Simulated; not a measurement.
## Single-point calculation, with input and output: TaS2 (part 2 of 2)

TaS2 (3 atoms in the cell); DFT PBE+U, spin-orbit coupling, plane waves, PAW, Ueff = 4 eV on Ta atom 1 d; cutoff 420 eV, 7×7×3 k-mesh, Gaussian smearing of 0.05 eV. The structure derives from an entry of the Crystallography Open Database. It belongs to a series of runs on one base structure; here: random orbitals: random, high filling.

### What the program printed, continued
```
SCF iter  43: F=—  HF=-11757.265661 eV  |F-HF|=—  |Δ(HF+E_count)|=   3.43e-8  Δρ=5.52e-6  dr2=2.76e-11  dr2_m=4.06e-9  ethr=1.00e-12  |M|=7.96e-1 ∫|m|=9.78e-1 μB  |m|>n=0.0e0 m-floor=0.0e0 τ_xc=5.1e-3 mc-row=0.0e0  β_m=1.00  ⟨swp⟩=4.8  Hψ=14139  notcnv=0
Mixer restart at iter 43: flushing history
SCF iter  44: F=—  HF=-11757.265522 eV  |F-HF|=—  |Δ(HF+E_count)|=         —  Δρ=5.58e-5  dr2=3.93e-8  dr2_m=8.47e-7  ethr=1.00e-12  |M|=7.96e-1 ∫|m|=9.78e-1 μB  |m|>n=0.0e0 m-floor=0.0e0 τ_xc=5.1e-3 mc-row=0.0e0  β_m=1.00  ⟨swp⟩=8.2  Hψ=12911  notcnv=0
SCF iter  45: F=—  HF=-11757.265614 eV  |F-HF|=—  |Δ(HF+E_count)|=   9.16e-5  Δρ=3.25e-5  dr2=2.00e-8  dr2_m=2.75e-7  ethr=1.00e-12  |M|=7.96e-1 ∫|m|=9.78e-1 μB  |m|>n=0.0e0 m-floor=0.0e0 τ_xc=5.1e-3 mc-row=0.0e0  β_m=1.00  ⟨swp⟩=15.0  Hψ=20500  notcnv=0
SCF iter  46: F=—  HF=-11757.265647 eV  |F-HF|=—  |Δ(HF+E_count)|=   3.29e-5  Δρ=2.47e-5  dr2=1.08e-8  dr2_m=1.06e-7  ethr=1.00e-12  |M|=7.96e-1 ∫|m|=9.78e-1 μB  |m|>n=0.0e0 m-floor=0.0e0 τ_xc=5.1e-3 mc-row=0.0e0  β_m=0.82  ⟨swp⟩=12.4  Hψ=19547  notcnv=0
SCF iter  47: F=—  HF=-11757.265663 eV  |F-HF|=—  |Δ(HF+E_count)|=   1.64e-5  Δρ=1.07e-5  dr2=4.65e-9  dr2_m=2.45e-8  ethr=1.00e-12  |M|=7.96e-1 ∫|m|=9.78e-1 μB  |m|>n=0.0e0 m-floor=0.0e0 τ_xc=5.1e-3 mc-row=0.0e0  β_m=1.00  ⟨swp⟩=12.1  Hψ=19513  notcnv=0
iter 48 did not close the SCF: its close was put off for a magnetic moment that had not settled (scf_convergence_deferred on its scf_iter line)
SCF iter  48: F=-11757.265665 eV  HF=-11757.265665 eV  |F-HF|=2.34e-8  |Δ(HF+E_count)|=   1.70e-6  Δρ=3.60e-6  dr2=4.59e-9  dr2_m=4.76e-9  ethr=1.00e-12  |M|=7.96e-1 ∫|m|=9.78e-1 μB  |m|>n=0.0e0 m-floor=0.0e0 τ_xc=5.1e-3 mc-row=0.0e0  β_m=1.00  ⟨swp⟩=11.7  Hψ=17896  notcnv=0
iter 49 did not close the SCF: its close was put off for a magnetic moment that had not settled (scf_convergence_deferred on its scf_iter line)
SCF iter  49: F=-11757.265665 eV  HF=-11757.265665 eV  |F-HF|=8.37e-9  |Δ(HF+E_count)|=   6.03e-8  Δρ=2.67e-6  dr2=1.41e-9  dr2_m=1.90e-9  ethr=1.00e-12  |M|=7.96e-1 ∫|m|=9.78e-1 μB  |m|>n=0.0e0 m-floor=0.0e0 τ_xc=5.1e-3 mc-row=0.0e0  β_m=1.00  ⟨swp⟩=5.0  Hψ=14852  notcnv=0
SCF iter  50: F=-11757.265665 eV  HF=-11757.265665 eV  |F-HF|=3.83e-9  |Δ(HF+E_count)|=   2.57e-8  Δρ=2.50e-6  dr2=2.81e-10  dr2_m=1.03e-9  ethr=1.00e-12  |M|=7.96e-1 ∫|m|=9.78e-1 μB  |m|>n=0.0e0 m-floor=0.0e0 τ_xc=5.1e-3 mc-row=0.0e0  ⟨swp⟩=4.2  Hψ=14541  notcnv=0
WARN: hamiltonian.hubbard: on 1 of 1 specified blocks the occupation matrix of this SCF's result fails the test of the specified filling. At site 0 (sites count from 0 in the list of atoms of the cell that this SCF solves) the least filled combination of the orbitals specified full has occupation 0.457, and the fullest combination of the orbitals specified empty has occupation 0.545; the filling counts as kept where the first is at least 0.75 and exceeds the second by more than 0.25. The state of this SCF's result may not hold the specified filling, though these bounds can also misjudge a state that does. This warning does not say which state is lower in energy, or whether the specified filling is a self-consistent state at all; see hamiltonian.hubbard.sites[].starting_ns, Limitations, and scf.initial_density.shell_occupations in the input reference
SCF 1 converged in 50 iterations: F = -11757.265665 eV  dr2 = 2.81e-10
  greatest PAW one-centre occupation: 0.999 electrons in one spin orbital (limit 2), on the Ta atom at site 0 (counted from 0), in its partial waves of l = 0
SCF converged after 50 iterations
Magnetization: |M| = 0.7963 μB,  M = (+0.6852, +0.3966, +0.0856) μB
Absolute magnetization: 0.9778 μB (∫|m|, with the PAW one-centre terms)
Moment direction: turned by 0.1668 rad
  site 0: m = (+0.3900, +0.2257, +0.0487) μB, |m| = 0.4532 μB  (R = 1.00 Å)
  site 1: m = (-0.0200, -0.0116, -0.0024) μB, |m| = 0.0233 μB  (R = 1.00 Å)
  site 2: m = (-0.0200, -0.0116, -0.0024) μB, |m| = 0.0233 μB  (R = 1.00 Å)
Free energy (F): -11757.265665 eV
Harris-Foulkes:  -11757.265665 eV  (|F-HF|=3.83e-9)
Internal energy: -11757.265008 eV  (E = F + TS)
E sigma→0 (E₀):  -11757.265336 eV
Entropy (-TS):   -0.000657 eV (-0.219 meV/atom)
Fermi energy:    10.875500 eV
--- Per-component energies (eV) ---
  E_band       = -188.087813
  E_kinetic    = 584.931419
  E_local      = -1415.879477  (includes V_loc(G=0)·N_el)
  E_nonlocal   = 68.285456
  E_hartree    = 538.936007
  E_xc         = -414.731819
  E_vxc        = -381.812998  (∫ρ·V_xc dr)
  E_hubbard    = 4.412652  (on-site DFT+U / exact-exchange correction)
  E_vhub       = 1.320291  (the Hubbard potential's part of the band-sum identity)
  E_paw        = -9617.009474  (= ΣΔE_a)
  E_vpaw       = -122.804887  (= ΣTr[D̂ρ^β])
  E_aug_tail   = 0.000133  (compensation charges beyond the density's cutoff)
  E_ewald      = -1506.209906
  E_smearing   = -0.000657  (= −TS)
  E_closure    = 0.000000  (closes the sum)
  Σ components = -11757.265665   (vs F -11757.265665, Δ=0.00e0)
--- Hubbard shell moments (per corrected site; Tr N, ν in electrons; μ in μ_B) ---
  shell 0: Tr N=3.7525  μ_S=(+0.7282, +0.4214, +0.0907)  μ_L=(-0.1406, -0.0814, -0.0187)  μ=(+0.5876, +0.3401, +0.0720)  ν=0.0652 along (+0.860, +0.498, +0.109)
--- Specified on-site occupations, and those of the state reported ---
  electrons in the specified blocks: 1.1500 specified, 3.7525 found
  site 0 (l=d): largest change of an orbital's occupation 0.5266; electrons 1.1500 specified, 3.7525 found; spectral distance 1.1207
--- Forces (eV/Å), atoms counted from 1 ---
  atom   1  Ta     0.00000000     0.00000000     0.00000000
  atom   2  S      0.00414511     0.00238413     1.28723303
  atom   3  S     -0.00414511    -0.00238413    -1.28723303
  max |Σ_I F_I| component: 0.00e0 eV/Å
--- Stress (GPa, compression-positive) ---
       13.038465       0.087951       0.038990
        0.087951      12.937418       0.022428
        0.039135       0.022512      13.249936
  P = ⅓ Tr σ = 13.0753 GPa (130.753 kbar)
--- Band table (eV; the first three rows and the last of 74) ---
  k-point 0: bands = ["-58.2507", "-57.9652", "-31.0717", "-30.9302", "-22.5174", "-22.3343", "-22.2210", "-22.0781", "-4.4472", "-4.3885", "-2.3135", "-2.2947", "3.6492", "4.1252", "6.4876", "6.5101", "6.7349", "6.7434", "9.4001", "9.4073", "9.9013", "9.9061", "10.0384", "10.0432", "10.0472", "10.2636", "10.8648", "11.8081", "11.9367", "12.1492", "14.8971", "14.9046", "15.0564", "15.0642"]
  k-point 1: bands = ["-58.2506", "-57.9643", "-31.0717", "-30.9302", "-22.5176", "-22.3343", "-22.2210", "-22.0782", "-4.2674", "-4.2040", "-2.6637", "-2.6539", "4.4597", "4.9939", "6.5084", "6.5310", "6.7577", "6.7664", "7.7322", "7.8370", "9.7872", "9.7918", "9.9382", "9.9423", "10.1406", "10.2599", "11.5351", "11.8808", "11.9771", "12.8320", "15.2020", "15.2091", "15.3584", "15.3656"]
  k-point 2: bands = ["-58.2483", "-57.9639", "-31.0821", "-30.9407", "-22.5388", "-22.3623", "-22.2530", "-22.0979", "-4.1279", "-4.0767", "-2.3063", "-2.2998", "4.0233", "4.4700", "6.0482", "6.2692", "6.6784", "6.8355", "8.0207", "8.3692", "8.9167", "9.2904", "9.5318", "9.5491", "10.2447", "11.2811", "11.4768", "11.7620", "12.5343", "12.6884", "14.4901", "14.6756", "14.8940", "15.0465"]
  k-point 73: bands = ["-58.2383", "-57.9545", "-31.1182", "-30.9830", "-22.5723", "-22.5182", "-22.4277", "-22.0930", "-2.7441", "-2.7247", "-2.2506", "-2.2460", "4.4639", "4.8766", "5.0594", "5.2703", "6.4376", "6.6474", "6.7465", "6.9680", "7.3781", "7.7220", "8.4252", "8.5098", "10.3202", "11.4736", "12.1273", "13.0916", "13.4446", "14.1547", "14.3692", "15.0454", "15.7199", "16.0228"]
Occupation matrices written to [file]
--- Löwdin populations: 3 sites ---
  site symbol       q [e]
     0     Ta     12.3186
     1      S      6.2384
     2      S      6.2384
  spilling = 0.008184 (of n_electrons = 25.000000)
--- Occupation matrices: 1 shell (run DFT+U table (all-electron-ortho-atomic); ε = 5.22e-3) ---
  Ta0 d_5D: site group D3d (-3m)
  Ta0 d_5D spinor Tr n = 3.7525  λ = 0.206 0.221 0.222 0.389 0.391 0.400 0.407 0.436 0.510 0.571  [z2 0.93 (T2g 1.00) E1/2g(0.98) | 2× xy 0.33 (T2g 0.99) E1/2g(0.57) | 2× x2-y2 0.31 (Eg 0.79) E1/2g(0.64) | xz 0.31 (Eg 0.82) E3/2g(0.53) | x2-y2 0.32 (Eg 0.91) E3/2g(0.77) | z2 0.53 (T2g 0.69) E1/2g(0.67) | xz 0.59 (T2g 0.75) E1/2g(0.52) | z2 0.35 (T2g 0.89) E1/2g(0.69)]
  specified occupation → Ta0 d_5D spinor: matrix, ‖Δ‖_F = 1.2132, Tr Δ = -2.6025, displaced = 1.8204, d_λ = 1.1207; orbital distance = 1.2377
  Tr n, λ and their labels are of the run-group-symmetrised matrices; stabiliser: 4 of 24 elements of G0×{1,Θ} (closed), max defect 6.9e-4 at τ = 1.1e-3
```

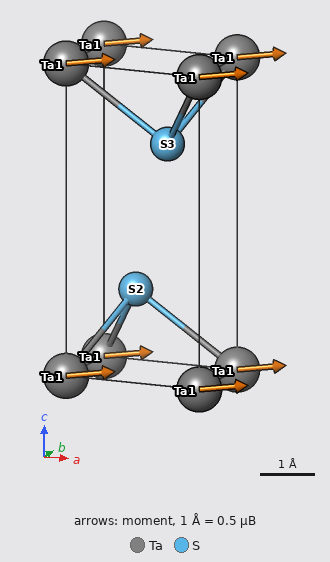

Magnetic moments of the sites as orange arrows (ball-and-stick view of the cell of the calculation, seen slightly off an axis; atoms are numbered from 1 in the order of the input); small moments hardly show. Site moments: Ta1 (0.48 μB). They are counted near the atoms and needn't add up to the moment of the cell.

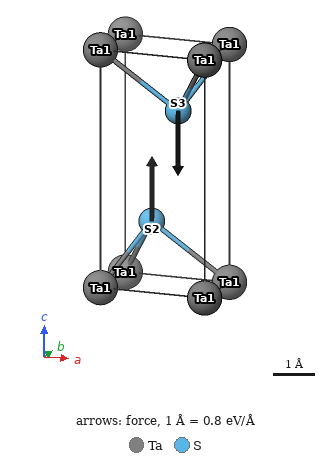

Forces on the atoms as black arrows (ball-and-stick view of the cell of the calculation, seen slightly off an axis; atoms are numbered from 1 in the order of the input). The largest act on S2, S3 (1.29 eV/Å). The geometry is not a stationary point of this energy.

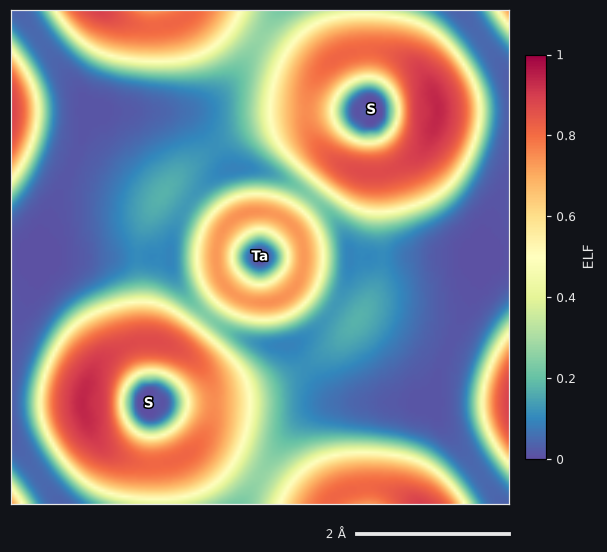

Electron localisation function on the (110) plane of the calculation cell. The section cuts through Ta and S sites. Ta–S (2.43 Å): the ELF is about 0.40 at the midpoint (no shared pair; the contact is polar). The strong features right at Ta lie inside the PAW spheres (semicore, d or f shells) and say nothing about bonding. The plotted fields are those of the smooth pseudo-waves, so they aren't physical inside the PAW spheres.

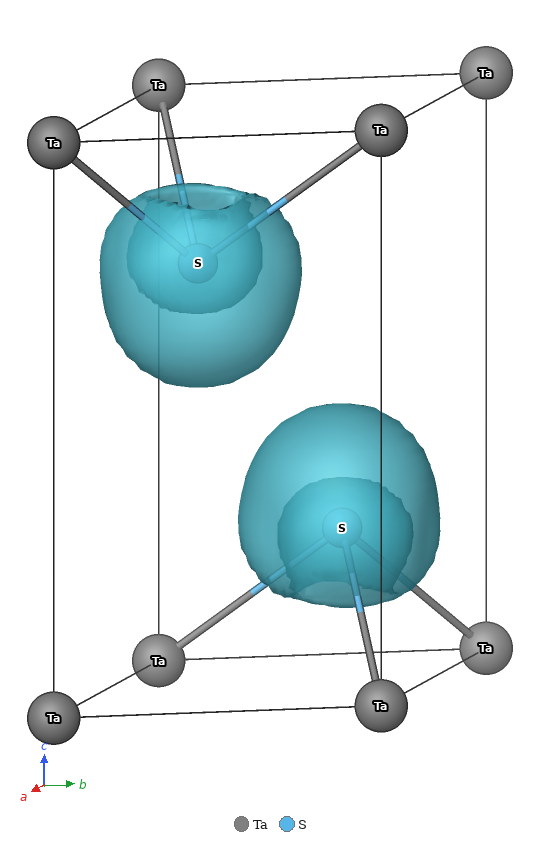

Isosurface of the ELF at 0.8 (cyan), seen slightly off an axis. Only the valence region is drawn (cores and ρ < 0.01 e/Å³ removed). Sticks mark near contacts. The outline is the calculation cell. Profiles from the grid: Ta–S (2.43 Å): the ELF is about 0.40 at the midpoint; a polar contact without a shared pair, in a metal.

This output came from the following input.

### Input
```yaml
crystal:
  lattice:
    - [3.3500014, 0.0, 0.0]
    - [-1.6750007, 2.90118631, 0.0]
    - [0.0, 0.0, 5.85999874]
  atoms:
    - { symbol: Ta, position: [0.0, 0.0, 0.0], spin: 1.0, spin_axis: [0.707107, 0.707107, 0.0] }
    - { symbol: S, position: [0.3333333333, 0.6666666667, 0.25] }
    - { symbol: S, position: [0.6666666667, 0.3333333333, 0.75] }
basis:
  ecutwfc: 420
  ecutrho_ratio: 4
kpoints:
  mp_grid: { grid: [7, 7, 3] }
hamiltonian:
  xc: pbe
  hubbard:
    sites:
      - { site: 0, l: d, u_eff: 4.0, starting_ns: [{ occupation_matrix: s0 }] }
    occupation_matrices:
      s0:
        spinor_matrix:
          - [[0.09191, 0.0], [0.05347, -0.06085], [0.01475, -0.01659], [-0.09035, -0.11063], [0.02766, -0.02766], [0.05085, -0.05085], [-0.00522, -0.08083], [-0.0013, -0.02216], [-0.14211, -0.01434], [0.0, -0.03911]]
          - [[0.05347, 0.06085], [0.11125, 0.0], [0.02501, 0.00014], [0.02643, -0.15871], [0.04397, 0.00284], [0.08083, 0.00522], [0.06452, -0.06452], [0.01778, -0.01758], [-0.09354, -0.13091], [0.0331, -0.02908]]
          - [[0.01475, 0.01659], [0.02501, -0.00014], [0.02686, 0.0], [0.007, -0.04354], [0.01206, 0.00071], [0.02216, 0.0013], [0.01758, -0.01778], [0.00485, -0.00485], [-0.02584, -0.03574], [0.00903, -0.00802]]
          - [[-0.09035, 0.11063], [0.02643, 0.15871], [0.007, 0.04354], [0.30371, 0.0], [0.0078, 0.0773], [0.01434, 0.14211], [0.13091, 0.09354], [0.03574, 0.02584], [0.20062, -0.20062], [0.06017, 0.04914]]
          - [[0.02766, 0.02766], [0.04397, -0.00284], [0.01206, -0.00071], [0.0078, -0.0773], [0.04128, 0.0], [0.03911, 0.0], [0.02908, -0.0331], [0.00802, -0.00903], [-0.04914, -0.06017], [0.01504, -0.01504]]
          - [[0.05085, 0.05085], [0.08083, -0.00522], [0.02216, -0.0013], [0.01434, -0.14211], [0.03911, 0.0], [0.09191, 0.0], [0.05347, -0.06085], [0.01475, -0.01659], [-0.09035, -0.11063], [0.02766, -0.02766]]
          - [[-0.00522, 0.08083], [0.06452, 0.06452], [0.01758, 0.01778], [0.13091, -0.09354], [0.02908, 0.0331], [0.05347, 0.06085], [0.11125, 0.0], [0.02501, 0.00014], [0.02643, -0.15871], [0.04397, 0.00284]]
          - [[-0.0013, 0.02216], [0.01778, 0.01758], [0.00485, 0.00485], [0.03574, -0.02584], [0.00802, 0.00903], [0.01475, 0.01659], [0.02501, -0.00014], [0.02686, 0.0], [0.007, -0.04354], [0.01206, 0.00071]]
          - [[-0.14211, 0.01434], [-0.09354, 0.13091], [-0.02584, 0.03574], [0.20062, 0.20062], [-0.04914, 0.06017], [-0.09035, 0.11063], [0.02643, 0.15871], [0.007, 0.04354], [0.30371, 0.0], [0.0078, 0.0773]]
          - [[0.0, 0.03911], [0.0331, 0.02908], [0.00903, 0.00802], [0.06017, -0.04914], [0.01504, 0.01504], [0.02766, 0.02766], [0.04397, -0.00284], [0.01206, -0.00071], [0.0078, -0.0773], [0.04128, 0.0]]
    ns_hold: { iters: 12 }
scf:
  occupations: { method: gaussian, width: 0.05 }
  lower_state_search: "off"
  max_iter: 150
output:
  forces: true
  stress: true
  eigenvalues: true
  populations: true
  hubbard: { sites: [{ site: 0, l: d }] }
  write_density: true
  write_potential: true
  elf: true
  volumetric_format: npy
magnetization:
  noncollinear: true
  spin_orbit: true
```

Launch command:
```bash
dft run input.yaml --threads 4 --pin off --max-ram 6144MiB --backend cpu --events-out ev --progress --plain --runs-dir out
```

### Key numbers

| quantity | value |
| --- | --- |
| outcome | converged |
| space group (tolerance 0.01 Å) | P-3m1 (164) |
| electrons treated | 25 |
| free energy | −11757.2657 eV |
| Fermi energy | 10.876 eV |
| gap on the k-point mesh | none (metallic) |
| net moment of the cell | 0.80 μB |
| integrated absolute moment | 0.98 μB |
| pressure | 13.08 GPa |
| largest force (length of the vector) | 1.287 eV/Å |
| hardware | 4 threads of Arm Neoverse V1, 24 GiB of memory available, shared host |
| wall time | 96 s (CPU time 6.4 min) |
| peak memory | 0.79 GiB |

The program warns: the typed occupations were not kept; the SCF threshold is looser than advised for the printed stress. The cell is under a pressure of 13.1 GPa at this level, so it is not at its volume of zero pressure.
